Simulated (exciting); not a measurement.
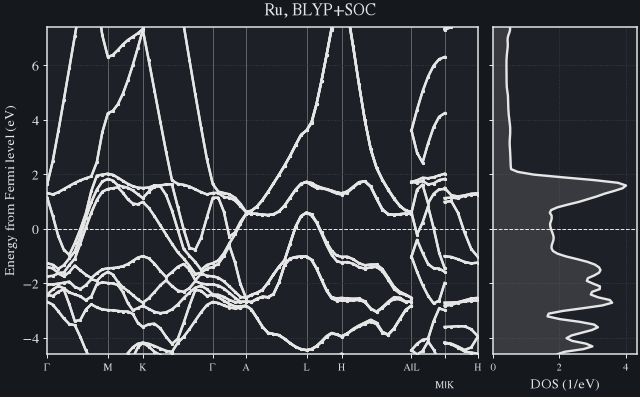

Band structure and density of states. Energies are counted from the Fermi level.

**What lattice type does the k path imply?**

A hexagonal (primitive) lattice: the path Γ–M–K–Γ–A–L–H–A|L–M|K–H runs through the special points of its Brillouin zone.

This input was run:

```xml
<input>
  <title>Ru</title>
  <structure speciespath="./" tshift="false" cartesian="true">
    <crystal scale="1.88972612463">
      <basevect>2.705800000000 0.000000000000 0.000000000000</basevect>
      <basevect>-1.352900000000 2.343291537600 0.000000000000</basevect>
      <basevect>0.000000000000 0.000000000000 4.281900000000</basevect>
    </crystal>
    <species speciesfile="Ru.xml" rmt="2.3">
      <atom coord="2.556610474262 1.476059745258 6.068713719776"/>
      <atom coord="-0.000000000256 2.952119490959 2.022904573259"/>
    </species>
  </structure>
  <groundstate do="fromscratch" ngridk="11 11 6" rgkmax="8" gmaxvr="14" lmaxapw="10" lmaxmat="10" lmaxvr="8" stype="Fermi Dirac" swidth="0.00183747" nempty="54" ValenceRelativity="iora*" epsengy="1e-05" epspot="1e-05" maxscl="60" outputlevel="high">
    <libxc exchange="XC_GGA_X_B88" correlation="XC_GGA_C_LYP"/>
    <spin spinorb="true"/>
  </groundstate>
  <properties>
    <bandstructure>
      <plot1d>
        <path steps="80">
          <point coord="0 0 0" label="G"/>
          <point coord="0.5 0 0" label="M"/>
          <point coord="0.3333333333 0.3333333333 0" label="K"/>
          <point coord="0 0 0" label="G"/>
          <point coord="0 0 0.5" label="A"/>
          <point coord="0.5 0 0.5" label="L"/>
          <point coord="0.3333333333 0.3333333333 0.5" label="H"/>
          <point coord="0 0 0.5" label="A" breakafter="true"/>
          <point coord="0.5 0 0.5" label="L"/>
          <point coord="0.5 0 0" label="M" breakafter="true"/>
          <point coord="0.3333333333 0.3333333333 0" label="K"/>
          <point coord="0.3333333333 0.3333333333 0.5" label="H"/>
        </path>
      </plot1d>
    </bandstructure>
    <dos nwdos="300" winddos="-0.6 0.5" inttype="tetra" ngrdos="100" nsmdos="2"/>
  </properties>
</input>
```

System: hcp Ru, space group P6_3/mmc, 2 atoms in the cell.

Level of theory: BLYP, all-electron LAPW+lo, shipped species files, valence relativity iora*, spin-orbit coupling, no magnetisation, 11×11×6 k mesh, Fermi-Dirac smearing of 0.05 eV; code exciting sodium.

**Metal, semiconductor or insulator?**

A metal: bands cross the Fermi level along this path.

**Which levels at H lie nearest to the Fermi level?**

At H the nearest levels lie 1.03 eV below and 1.26 eV above the Fermi level.

**What is the density of states at the Fermi level?**

The density of states at the Fermi level is about 1.8 per eV and cell (mean within 0.25 eV), or 0.88 per atom.

Bands are joined in order of energy, so crossings between the computed points show as kinks or gaps.

Cost: the BLYP band structure with spin-orbit coupling behind this (2 atoms in its input) took 8.1 min of wall time on one thread of Intel Xeon Platinum 8375C (Ice Lake). The command was `OMP_NUM_THREADS=1 exciting_smp`. The host was shared, so the time is rough.
